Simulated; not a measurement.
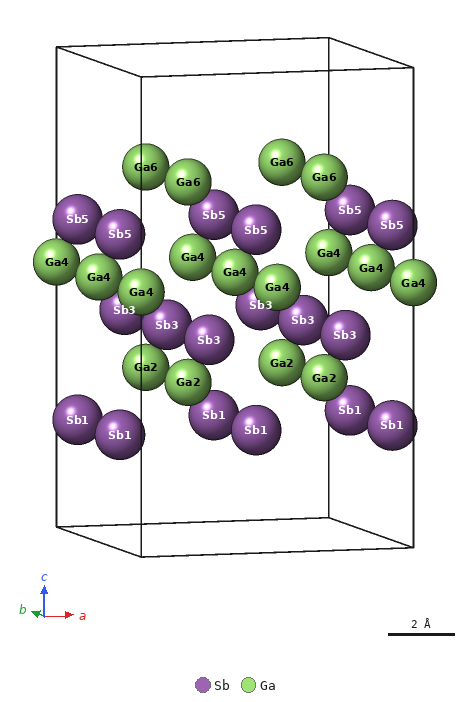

Figure 1. The input geometry of run 1 (spheres-only view of the 2 × 2 repeat of the cell, with the vacuum cut short, seen slightly off an axis; atoms are numbered from 1 in the order of the input). An atom can appear more than once, as a periodic image.

**GaSb: a changed input and its effect**

System: GaSb (slab, 6 atoms in the cell).
Method of run 1: DFT PBEsol, scalar-relativistic, plane waves, PAW, no spin polarisation.

The structure derives from an entry of the Crystallography Open Database. The input holds or restrains some coordinates. Text and figures count atoms from 1; the logs count them from 0 in places.

Input, run 1:
```yaml
crystal:
  lattice:
    - [4.3212908973, 0.0, 0.0]
    - [0.0, 4.3212908973, 0.0]
    - [0.0, 0.0, 24.6390352424]
  atoms:
    - { symbol: Sb, position: [0.0, 0.5, 0.3449810399] }
    - { symbol: Ga, position: [0.5, 0.5, 0.4069886239] }
    - { symbol: Sb, position: [0.5, 0.0, 0.468996208] }
    - { symbol: Ga, position: [0.0, 0.0, 0.531003792] }
    - { symbol: Sb, position: [0.0, 0.5, 0.5930113761] }
    - { symbol: Ga, position: [0.5, 0.5, 0.6550189601] }
basis:
  ecutwfc: 420
kpoints:
  mp_grid: { grid: [7, 7, 1] }
hamiltonian:
  xc: pbesol
scf:
  occupations: { method: gaussian, width: 0.1 }
output:
  forces: true
  eigenvalues: true
  write_density: true
  write_potential: true
  elf: true
  volumetric_format: npy
relax:
  adjacent_minimum: "off"
  f_tol: 0.03
  max_steps: 70
  constraints: [{ sites: [0, 1, 2] }]
efield:
  axis: 3
  dipole_correction: true
  ramp_width: 0.04
```

Launched with:
```bash
dft run input.yaml --threads 2 --pin off --max-ram 5120MiB --backend cpu --events-out ev --progress --plain --runs-dir out
```

Hardware: 2 threads of Arm Neoverse V2, 24 GiB of memory available, shared host.

Output, shortened to warnings, some set-up lines, iterations and results (run 1):
```
WARN: The output density's exchange-correlation potential varies sharply where the density is thin. Do not read a vacuum level from v_tot or v_xc, or from such a field of the output density. On a cell that repeats whose density bears no net charge and no dipole along the vacuum's axis use v_es (v_loc + v_h of the components); under efield.dipole_correction with no amplitude use v_es + v_field, …
Basis set: ecut = 420 eV, 9003 PW (Γ), exchange–correlation on 60×60×360 points (8 copies of the dense FFT grid, shifted against one another)
Symmetry: 4 space group operations
k-points: 16 of 49
Initial density: superposition of atomic densities (neutral atoms: chi_scale 0, normalization atom), corrected by the library's trained network
[...]
SCF iter   1: F=—  HF=-30451.772223 eV  |F-HF|=—  |Δ(HF+E_count)|=         —  Δρ=2.11e-3  dr2=7.99e-2  ethr=1.77e-3  p=0.089 e·Å  D=3.49e-2 V/Å  ΔV_dip=-0.86 eV  …
SCF iter   2: F=—  HF=-30451.757239 eV  |F-HF|=—  |Δ(HF+E_count)|=   1.50e-2  Δρ=9.37e-4  dr2=1.09e-2  ethr=9.51e-5  p=0.091 e·Å  D=3.57e-2 V/Å  ΔV_dip=-0.88 eV  …
SCF iter   3: F=—  HF=-30451.757422 eV  |F-HF|=—  |Δ(HF+E_count)|=   1.83e-4  Δρ=5.13e-4  dr2=3.36e-3  ethr=1.30e-5  p=0.093 e·Å  D=3.64e-2 V/Å  ΔV_dip=-0.90 eV  …
SCF iter   4: F=—  HF=-30451.757170 eV  |F-HF|=—  |Δ(HF+E_count)|=   2.52e-4  Δρ=3.24e-4  dr2=7.12e-4  ethr=4.00e-6  p=0.093 e·Å  D=3.67e-2 V/Å  ΔV_dip=-0.90 eV  …
SCF iter   5: F=—  HF=-30451.756955 eV  |F-HF|=—  |Δ(HF+E_count)|=   2.15e-4  Δρ=1.48e-4  dr2=1.65e-4  ethr=8.48e-7  p=0.094 e·Å  D=3.70e-2 V/Å  ΔV_dip=-0.91 eV  …
[... 23 lines ...]
SCF iter   4: F=—  HF=-30451.775602 eV  |F-HF|=—  |Δ(HF+E_count)|=   1.37e-6  Δρ=7.65e-6  dr2=1.11e-6  ethr=4.45e-9  p=0.093 e·Å  D=3.67e-2 V/Å  ΔV_dip=-0.90 eV  …
SCF iter   5: F=—  HF=-30451.775602 eV  |F-HF|=—  |Δ(HF+E_count)|=   5.60e-9  Δρ=4.75e-6  dr2=2.63e-7  ethr=1.32e-9  p=0.093 e·Å  D=3.67e-2 V/Å  ΔV_dip=-0.90 eV  …
SCF iter   6: F=-30451.775602 eV  HF=-30451.775602 eV  |F-HF|=1.64e-8  |Δ(HF+E_count)|=   2.22e-8  Δρ=1.07e-6  dr2=3.98e-8  ethr=1.19e-10  p=0.093 e·Å  D=3.67e-2 V/Å  …
SCF 4 converged in 6 iterations: F = -30451.775602 eV  dr2 = 3.98e-8
relax step   4: F+E_penalty+E_count = -30451.77560219 eV  Δ(F+E_penalty+E_count) = -8.941e-5 eV  max|allowed force component| = 9.088e-3 eV/Å  Δτ_max = 0.0069 Å  (6 SCF …
WARN: The output density's exchange-correlation potential varies sharply where the density is thin. Do not read a vacuum level from v_tot or v_xc, or from such a field of the output density. On a cell that repeats whose density bears no net charge and no dipole along the vacuum's axis use v_es …
SCF converged after 6 iterations
Free energy (F): -30451.775602 eV
Harris-Foulkes:  -30451.775602 eV  (|F-HF|=1.64e-8)
Internal energy: -30451.749969 eV  (E = F + TS)
E sigma→0 (E₀):  -30451.762786 eV
Entropy (-TS):   -0.025633 eV (-4.272 meV/atom)
Fermi energy:    -0.269575 eV
Dipole field:    D = 0.036689 V/Å  (p = 0.093289 e·Å, saw-weighted, corrected)
Work function:   Φ+ = 4.3425 eV   Φ− = 5.2465 eV
[...]
```

The input of run 2 differs as follows (lines with − go, lines with + come):
```diff
-  mp_grid: { grid: [7, 7, 1] }
+  mp_grid: { grid: [9, 9, 1], shift: [0.5, 0.5, 0.0] }
-  write_density: true
-  write_potential: true
-  elf: true
-  volumetric_format: npy
```

Predict how the results change.

The free energy of run 2 is 2.2 meV per atom lower, which measures how much it depends on this numerical setting. The largest force goes from 0.331 to 0.351 eV/Å. The SCF takes 23 iterations over all geometry steps against 25. The irreducible k-points go from 16 to 25.

Output, shortened to warnings, some set-up lines, iterations and results (run 2):
```
Basis set: ecut = 420 eV, 9003 PW (Γ), exchange–correlation on 60×60×360 points (8 copies of the dense FFT grid, shifted against one another)
Symmetry: 4 space group operations
k-points: 25 of 81
Initial density: superposition of atomic densities (neutral atoms: chi_scale 0, normalization atom), corrected by the library's trained network
[...]
SCF iter   1: F=—  HF=-30451.785890 eV  |F-HF|=—  |Δ(HF+E_count)|=         —  Δρ=2.16e-3  dr2=7.70e-2  ethr=1.77e-3  p=0.089 e·Å  D=3.49e-2 V/Å  ΔV_dip=-0.86 eV  …
SCF iter   2: F=—  HF=-30451.770468 eV  |F-HF|=—  |Δ(HF+E_count)|=   1.54e-2  Δρ=9.68e-4  dr2=1.50e-2  ethr=9.16e-5  p=0.090 e·Å  D=3.54e-2 V/Å  ΔV_dip=-0.87 eV  …
SCF iter   3: F=—  HF=-30451.770108 eV  |F-HF|=—  |Δ(HF+E_count)|=   3.60e-4  Δρ=4.50e-4  dr2=2.70e-3  ethr=1.79e-5  p=0.092 e·Å  D=3.63e-2 V/Å  ΔV_dip=-0.89 eV  …
SCF iter   4: F=—  HF=-30451.770038 eV  |F-HF|=—  |Δ(HF+E_count)|=   7.04e-5  Δρ=3.19e-4  dr2=4.45e-4  ethr=3.21e-6  p=0.094 e·Å  D=3.68e-2 V/Å  ΔV_dip=-0.91 eV  …
SCF iter   5: F=—  HF=-30451.769815 eV  |F-HF|=—  |Δ(HF+E_count)|=   2.23e-4  Δρ=8.25e-5  dr2=4.68e-5  ethr=5.30e-7  p=0.095 e·Å  D=3.72e-2 V/Å  ΔV_dip=-0.92 eV  …
[... 21 lines ...]
SCF iter   2: F=—  HF=-30451.788666 eV  |F-HF|=—  |Δ(HF+E_count)|=   1.54e-5  Δρ=1.05e-5  dr2=6.63e-7  ethr=2.74e-9  p=0.094 e·Å  D=3.71e-2 V/Å  ΔV_dip=-0.91 eV  …
SCF iter   3: F=—  HF=-30451.788666 eV  |F-HF|=—  |Δ(HF+E_count)|=   2.10e-7  Δρ=4.93e-6  dr2=2.56e-7  ethr=7.90e-10  p=0.094 e·Å  D=3.71e-2 V/Å  ΔV_dip=-0.91 eV  …
SCF iter   4: F=-30451.788665 eV  HF=-30451.788666 eV  |F-HF|=6.88e-8  |Δ(HF+E_count)|=   5.41e-9  Δρ=2.38e-6  dr2=9.80e-8  ethr=1.19e-10  p=0.094 e·Å  D=3.71e-2 V/Å  …
SCF 4 converged in 4 iterations: F = -30451.788665 eV  dr2 = 9.80e-8
relax step   4: F+E_penalty+E_count = -30451.78866550 eV  Δ(F+E_penalty+E_count) = -1.653e-6 eV  max|allowed force component| = 2.869e-2 eV/Å  Δτ_max = 0.0000 Å  (4 SCF …
SCF converged after 4 iterations
Free energy (F): -30451.788665 eV
Harris-Foulkes:  -30451.788666 eV  (|F-HF|=6.88e-8)
Internal energy: -30451.767953 eV  (E = F + TS)
E sigma→0 (E₀):  -30451.778309 eV
Entropy (-TS):   -0.020712 eV (-3.452 meV/atom)
Fermi energy:    -0.283853 eV
Dipole field:    D = 0.036994 V/Å  (p = 0.094063 e·Å, saw-weighted, corrected)
Work function:   Φ+ = 4.3553 eV   Φ− = 5.2668 eV
Levels:          The Fermi level and band energies are counted from a zero that moves with the ramp; work functions are not
--- Per-component energies (eV) ---
  E_band       = -1417.401264
  E_kinetic    = 965.586962
  E_local      = -67185.132418  (includes V_loc(G=0)·N_el)
  E_nonlocal   = 2364.916898
  E_hartree    = 32800.951382
  E_xc         = -614.902579
  E_vxc        = -459.517542  (∫ρ·V_xc dr)
  E_paw        = -19341.006315  (= ΣΔE_a)
  E_vpaw       = -2705.353388  (= ΣTr[D̂ρ^β])
  E_aug_tail   = -0.000349  (compensation charges beyond the density's cutoff)
  E_efield     = 0.001740  (sawtooth field / dipole correction)
  E_vefield    = 0.144411  (∫n·V_field dr)
  E_ewald      = 20554.232222
  E_core_change = 3.584505  (= ΣΔE_core)
  E_smearing   = -0.020712  (= −TS)
  E_closure    = 0.000000  (closes the sum)
  Σ components = -30451.788665   (vs F -30451.788665, Δ=0.00e0)
--- Forces (eV/Å), atoms counted from 1 ---
  atom   1  Sb     0.00000000     0.00000000     0.17962760
  atom   2  Ga     0.00000000     0.00000000    -0.35080610
  atom   3  Sb     0.00000000     0.00000000     0.14601125
  atom   4  Ga     0.00000000     0.00000000     0.02868580
  atom   5  Sb     0.00000000     0.00000000    -0.00453412
  atom   6  Ga     0.00000000     0.00000000     0.00105720
  max |Σ_I F_I| component: 4.16e-5 eV/Å
--- Relaxed structure (4 steps of the walk, 4 accepted, 0 SCFs on fresh bases) ---
  F+E_penalty+E_count = -30451.78866550 eV   max|allowed force component| = 2.869e-2 eV/Å
  atoms:
    - { symbol: Sb, position: [0.0, 0.5, 0.3449810399] }
    - { symbol: Ga, position: [0.5, 0.5, 0.40698862390000007] }
    - { symbol: Sb, position: [0.5, 0.0, 0.468996208] }
    - { symbol: Ga, position: [0.0, 0.0, 0.5299004986569331] }
    - { symbol: Sb, position: [0.0, 0.5, 0.5929554365234261] }
    - { symbol: Ga, position: [0.5, 0.5, 0.6586026856924099] }
```

The two runs side by side:

| quantity | run 1 | run 2 |
| --- | --- | --- |
| outcome | converged | converged |
| free energy per atom (eV) | −5075.2959 | −5075.2981 |
| energy per atom, smearing taken to zero (eV) | −5075.2938 | −5075.2964 |
| gap on the mesh (eV) | 0.00 | 0.00 |
| work function (eV) | 4.34 | – |
| largest force (eV/Å) | 0.331 | 0.351 |
| SCF iterations | 25 | 23 |
| irreducible k-points | 16 | 25 |
| wall time (shared host) | 72 s | 97 s |

For run 1: Warnings: the exchange-correlation potential is rough where the density is thin.
